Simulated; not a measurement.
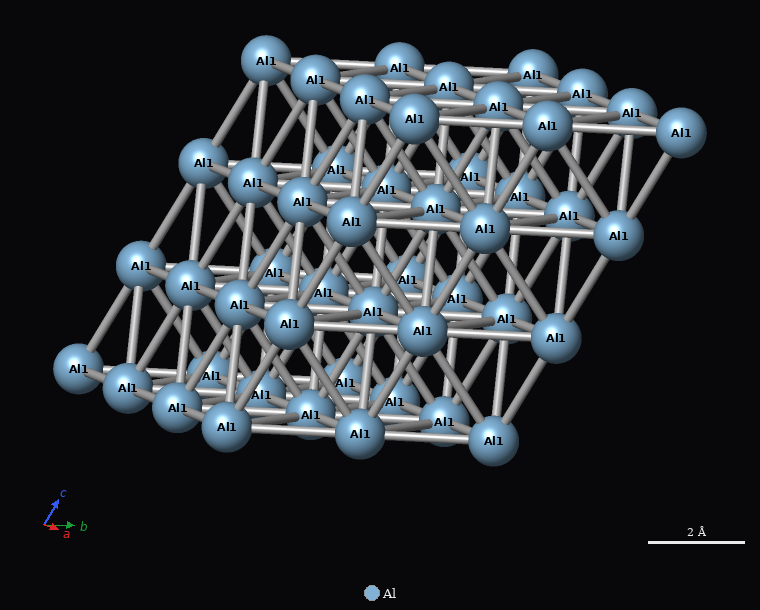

**Figure 1.** The structure as given in the input (ball-and-stick view of the reduced cell, repeated 3 × 2 × 3, seen at an oblique angle; atoms are numbered from 1 in the order of the input). An atom can appear more than once, as a periodic image.

**What a change does: single-point calculation on Al**

System: Al (1 atom in the cell).
Method of run 1: DFT r2SCAN, scalar-relativistic, plane waves, PAW, no spin polarisation.

The structure derives from an entry of the Crystallography Open Database. Text and figures count atoms from 1; the logs count them from 0 in places.

### Input file, run 1
```yaml
crystal:
  lattice:
    - [2.9020752621, -3.377e-07, -0.0018425017]
    - [-1.4510379235, 2.5132714072, 0.0]
    - [1.4496220974, 0.8369397081, 2.2614642465]
  atoms:
    - { symbol: Al, position: [0.0, 0.0, 0.0] }
basis:
  ecutwfc: 500
kpoints:
  mp_grid: { grid: [12, 12, 15] }
hamiltonian:
  xc: r2scan
scf:
  occupations: { method: gaussian, width: 0.1 }
output:
  forces: true
  stress: true
  eigenvalues: true
```

Command:
```bash
dft run input.yaml --threads 2 --pin off --max-ram 5120MiB --backend cpu --events-out ev --progress --plain --runs-dir out
```

Hardware: 2 threads of Intel Xeon (Sapphire Rapids), 32 GiB of memory available, shared host.

### Output, shortened to warnings, some set-up lines, iterations and results (run 1)
```
Basis set: ecut = 500 eV, 411 PW (Γ), exchange–correlation on 96×96×96 points (64 copies of the dense FFT grid, shifted against one another)
Symmetry: 4 space group operations
k-points: 589 of 2160
Initial density: superposition of atomic densities (neutral atoms: chi_scale 0, normalization atom), corrected by the library's trained network
[...]
SCF iter   1: F=—  HF=-540.401771 eV  |F-HF|=—  |Δ(HF+E_count)|=         —  Δρ=3.40e-3  dr2=2.14e-3  dr2_τ=4.27e-3  ethr=1.77e-3  ⟨swp⟩=4.8  Hψ=30620  notcnv=0
SCF iter   2: F=—  HF=-540.409489 eV  |F-HF|=—  |Δ(HF+E_count)|=   7.72e-3  Δρ=2.28e-3  dr2=9.57e-4  dr2_τ=2.53e-6  ethr=7.13e-5  ⟨swp⟩=2.0  Hψ=11510  notcnv=0  defer=268
SCF iter   3: F=—  HF=-540.409433 eV  |F-HF|=—  |Δ(HF+E_count)|=   5.59e-5  Δρ=1.00e-3  dr2=1.76e-4  dr2_τ=5.41e-7  ethr=3.19e-5  ⟨swp⟩=1.0  Hψ=3266  notcnv=0  defer=268
SCF iter   4: F=—  HF=-540.409426 eV  |F-HF|=—  |Δ(HF+E_count)|=   6.88e-6  Δρ=3.26e-4  dr2=1.79e-5  dr2_τ=2.63e-8  ethr=5.87e-6  ⟨swp⟩=1.0  Hψ=3266  notcnv=0  defer=268
SCF iter   5: F=—  HF=-540.409426 eV  |F-HF|=—  |Δ(HF+E_count)|=   2.82e-7  Δρ=5.72e-5  dr2=5.37e-7  dr2_τ=6.57e-10  ethr=5.97e-7  ⟨swp⟩=1.0  Hψ=3266  notcnv=0  defer=268
SCF iter   6: F=-540.409426 eV  HF=-540.409426 eV  |F-HF|=1.09e-9  |Δ(HF+E_count)|=   5.11e-8  Δρ=6.47e-6  dr2=6.94e-9  dr2_τ=1.10e-11  ethr=3.33e-9  ⟨swp⟩=5.6  Hψ=18009  …
SCF 1 converged in 6 iterations: F = -540.409426 eV  dr2 = 6.94e-9
SCF converged after 6 iterations
Free energy (F): -540.409426 eV
Harris-Foulkes:  -540.409426 eV  (|F-HF|=1.09e-9)
Internal energy: -540.408049 eV  (E = F + TS)
E sigma→0 (E₀):  -540.408738 eV
Entropy (-TS):   -0.001377 eV (-1.377 meV/atom)
Fermi energy:    8.008567 eV
--- Per-component energies (eV) ---
  E_band       = 9.758297
  E_kinetic    = 22.964648
  E_local      = 10.227845  (includes V_loc(G=0)·N_el)
  E_nonlocal   = 9.553200
  E_hartree    = 0.120467
  E_xc         = -36.664710
  E_vxc        = -31.089290  (∫ρ·V_xc dr)
  E_paw        = -473.059772  (= ΣΔE_a)
  E_vpaw       = -3.360844  (= ΣTr[D̂ρ^β])
  E_aug_tail   = -0.000001  (compensation charges beyond the density's cutoff)
  E_vtau       = 1.221809  (kinetic-family band-sum trace: ∫τ·v_τ [+ j·A + Jᵃ·Aᵃ] dr)
  E_ewald      = -73.489618
  E_core_change = -0.060108  (= ΣΔE_core)
  E_smearing   = -0.001377  (= −TS)
  E_closure    = -0.000000  (closes the sum)
  Σ components = -540.409426   (vs F -540.409426, Δ=0.00e0)
--- Forces (eV/Å), atoms counted from 1 ---
  atom   1  Al     0.00000000     0.00000000     0.00000000
  max |Σ_I F_I| component: 0.00e0 eV/Å
--- Stress (GPa, compression-positive) ---
       -4.234595      -0.102157      -0.021106
       -0.102157      -4.116635      -0.012185
       -0.021106      -0.012185       0.015765
  P = ⅓ Tr σ = -2.7785 GPa (-27.785 kbar)
```

For run 2 the input was changed thus:
```diff
-  occupations: { method: gaussian, width: 0.1 }
+  occupations: { method: tetrahedron }
```

What does this change do to the results?

The total energy of run 2 is 6.5 meV per atom higher, which measures the change of settings and not a stability. The pressure goes from −2.78 to −3.08 GPa. The number of SCF iterations is the same.

### Output, shortened to warnings, some set-up lines, iterations and results (run 2)
```
Warning: output.forces, output.stress, relax.cell or npt_langevin: where a Kohn–Sham band that disperses or a degenerate level is filled in part under the method tetrahedron, the forces or the stress that this run publishes need not agree with its energy (scf.occupations.method in the input reference, under Limitations); prefer a smearing scheme for the forces or the stress
Basis set: ecut = 500 eV, 411 PW (Γ), exchange–correlation on 96×96×96 points (64 copies of the dense FFT grid, shifted against one another)
Symmetry: 4 space group operations
k-points: 589 of 2160
Initial density: superposition of atomic densities (neutral atoms: chi_scale 0, normalization atom), corrected by the library's trained network
[...]
SCF iter   1: F=—  HF=-540.394409 eV  |F-HF|=—  |Δ(HF+E_count)|=         —  Δρ=3.60e-3  dr2=2.39e-3  dr2_τ=4.32e-3  ethr=1.77e-3  ⟨swp⟩=5.0  Hψ=32302  notcnv=0
SCF iter   2: F=—  HF=-540.402252 eV  |F-HF|=—  |Δ(HF+E_count)|=   7.84e-3  Δρ=2.38e-3  dr2=1.04e-3  dr2_τ=2.76e-6  ethr=7.96e-5  ⟨swp⟩=2.2  Hψ=11670  notcnv=0  defer=130
SCF iter   3: F=—  HF=-540.402196 eV  |F-HF|=—  |Δ(HF+E_count)|=   5.57e-5  Δρ=9.86e-4  dr2=1.71e-4  dr2_τ=5.15e-7  ethr=3.46e-5  ⟨swp⟩=2.0  Hψ=5722  notcnv=0  defer=130
SCF iter   4: F=—  HF=-540.402191 eV  |F-HF|=—  |Δ(HF+E_count)|=   5.20e-6  Δρ=3.20e-4  dr2=1.73e-5  dr2_τ=2.59e-8  ethr=5.72e-6  ⟨swp⟩=2.0  Hψ=5081  notcnv=0  defer=130
SCF iter   5: F=—  HF=-540.402192 eV  |F-HF|=—  |Δ(HF+E_count)|=   8.80e-7  Δρ=5.36e-5  dr2=4.72e-7  dr2_τ=5.82e-10  ethr=5.76e-7  ⟨swp⟩=2.0  Hψ=5582  notcnv=0  defer=130
SCF iter   6: F=-540.402192 eV  HF=-540.402192 eV  |F-HF|=8.99e-10  |Δ(HF+E_count)|=   1.89e-7  Δρ=5.81e-6  dr2=5.57e-9  dr2_τ=9.26e-12  ethr=3.33e-9  ⟨swp⟩=4.0  Hψ=9140  …
SCF 1 converged in 6 iterations: F = -540.402192 eV  dr2 = 5.57e-9
SCF converged after 6 iterations
Stability not checked: this state was not tested for a lower state beside it, because cold or Methfessel-Paxton smearing, or corrected tetrahedra, fill the levels in a way that the test cannot read (fill_not_monotonic; see scf.lower_state_search)
Free energy (F): -540.402192 eV
Harris-Foulkes:  -540.402192 eV  (|F-HF|=8.99e-10)
Internal energy: -540.402192 eV  (E = F + TS)
E sigma→0 (E₀):  -540.402192 eV
Fermi energy:    8.001420 eV
--- Per-component energies (eV) ---
  E_band       = 9.766584
  E_kinetic    = 22.983360
  E_local      = 10.247229  (includes V_loc(G=0)·N_el)
  E_nonlocal   = 9.514166
  E_hartree    = 0.121695
  E_xc         = -36.662843
  E_vxc        = -31.085570  (∫ρ·V_xc dr)
  E_paw        = -473.056073  (= ΣΔE_a)
  E_vpaw       = -3.355728  (= ΣTr[D̂ρ^β])
  E_aug_tail   = -0.000001  (compensation charges beyond the density's cutoff)
  E_vtau       = 1.219740  (kinetic-family band-sum trace: ∫τ·v_τ [+ j·A + Jᵃ·Aᵃ] dr)
  E_ewald      = -73.489618
  E_core_change = -0.060108  (= ΣΔE_core)
  E_smearing   = -0.000000  (= −TS)
  E_closure    = -0.000000  (closes the sum)
  Σ components = -540.402192   (vs F -540.402192, Δ=0.00e0)
--- Forces (eV/Å), atoms counted from 1 ---
  atom   1  Al     0.00000000     0.00000000    -0.00000000
  max |Σ_I F_I| component: 1.93e-34 eV/Å
--- Stress (GPa, compression-positive) ---
       -4.466974       0.027318      -0.012178
        0.027318      -4.498519      -0.007031
       -0.012178      -0.007031      -0.274141
  P = ⅓ Tr σ = -3.0799 GPa (-30.799 kbar)
```

### The two runs side by side

| quantity | run 1 | run 2 |
| --- | --- | --- |
| outcome | converged | converged |
| free energy per atom (eV) | −540.4094 | −540.4022 |
| energy per atom, smearing taken to zero (eV) | −540.4087 | −540.4022 |
| gap on the mesh (eV) | 0.00 | 0.00 |
| pressure (GPa) | −2.78 | −3.08 |
| largest force (eV/Å) | 0.000 | 0.000 |
| SCF iterations | 6 | 6 |
| irreducible k-points | 589 | 589 |
| plane waves at Γ | 411 | 411 |
| wall time (shared host) | 2.7 s | 2.7 s |

For run 2: Warnings: forces and stress from tetrahedron occupations may miss the slope of the energy.
